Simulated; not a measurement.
**Zr₂Cu: density, localisation and related maps**

Input file:

```
crystal:
  lattice:
    - [-1.6314354854, 1.6314354854, 5.6570119148]
    - [1.6314354854, -1.6314354854, 5.6570119148]
    - [1.6314354854, 1.6314354854, -5.6570119148]
  atoms:
    - { symbol: Zr, position: [0.3458227287, 0.3458227287, 0.0] }
    - { symbol: Zr, position: [0.6541772713, 0.6541772713, 0.0] }
    - { symbol: Cu, position: [0.0, 0.0, 0.0] }
basis:
  ecutwfc: 420
kpoints:
  mp_grid: { grid: [18, 18, 18] }
hamiltonian:
  xc: pbe
scf:
  occupations: { method: gaussian, width: 0.1 }
output:
  forces: true
  stress: true
  eigenvalues: true
  write_density: true
  write_potential: true
  elf: true
  volumetric_format: npy
relax:
  adjacent_minimum: "off"
  f_tol: 0.01
  max_steps: 30
  cell: { stress_tol: 0.1, fix: [volume] }
```

Run with:

```sh
dft run input.yaml --threads 1 --pin off --max-ram 2560MiB --backend cpu --events-out ev --progress --plain --runs-dir out
```

Below, planes, directions and counts refer to the conventional cell (a = 3.26 Å, b = 3.26 Å, c = 11.32 Å, α = 90.00°, β = 90.00°, γ = 90.00°).

The fields are those of the relaxed geometry.

Space group I4/mmm; changed on purpose from its base cell (volume × 1.03, shape and atoms relaxed); computed pressure about −3 GPa in this cell; computed without spin polarisation.

Level of theory: DFT PBE, scalar-relativistic, plane waves, PAW.

Core electrons are frozen (PAW), and the valence fields are smoothed inside the atomic spheres.

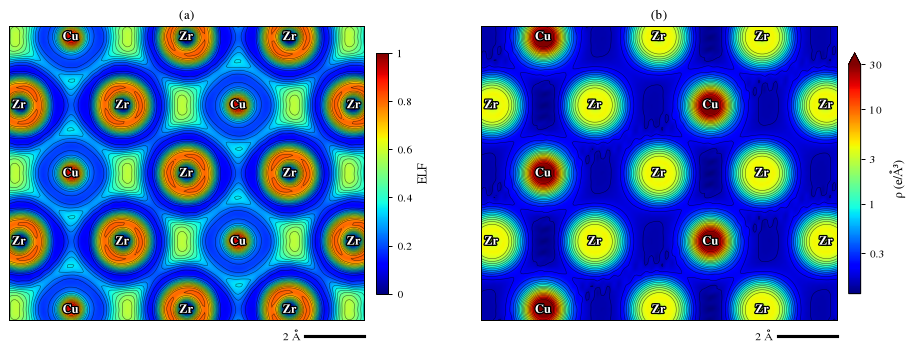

Figure 1. (a) ELF; (b) valence charge density (pseudo) on the (110) plane of the conventional cell.

### What do the fields say about this system?

- Atoms in the plane: Zr and Cu.
- Zr–Cu (2.89 Å): ρ at the midpoint is about 0.2 e/Å³; the ELF is about 0.20 at the midpoint: no shared electron pair shows on this line.
- Zr–Zr (3.16 Å): ρ is about 0.18 e/Å³ halfway; the ELF is about 0.20 at the midpoint (no localised pair shows between them).
- Between the atoms the lowest density in this plane is 0.11 e/Å³.
- The features right at Zr and Cu lie inside the PAW spheres, where the map follows smoothed inner orbitals and isn't to be read closely.

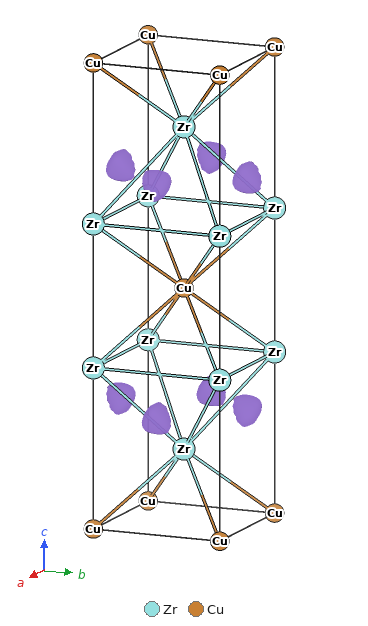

Figure 2. Isosurface of the electron localisation function at 0.7 (purple), seen slightly off an axis. Only the valence region is drawn (cores and ρ < 0.01 e/Å³ removed). Sticks mark near contacts.

### Where are the electrons localised?

At this value the surface marks out four pockets between the atoms, centred on no nucleus (multi-centre or interstitial), counted in one cell of 6 atoms. Any copies at cell faces, edges or corners count once.

### Does the calculation make it a metal, or give it a gap?

It is gapless in this calculation (a metal or semimetal).

The PBE fixed-volume relaxation behind this (3 atoms in its input) took 1.7 min (wall time) on one thread of Intel Xeon 6975P-C (Granite Rapids). The host was shared, so the time is rough. The program was a development build.
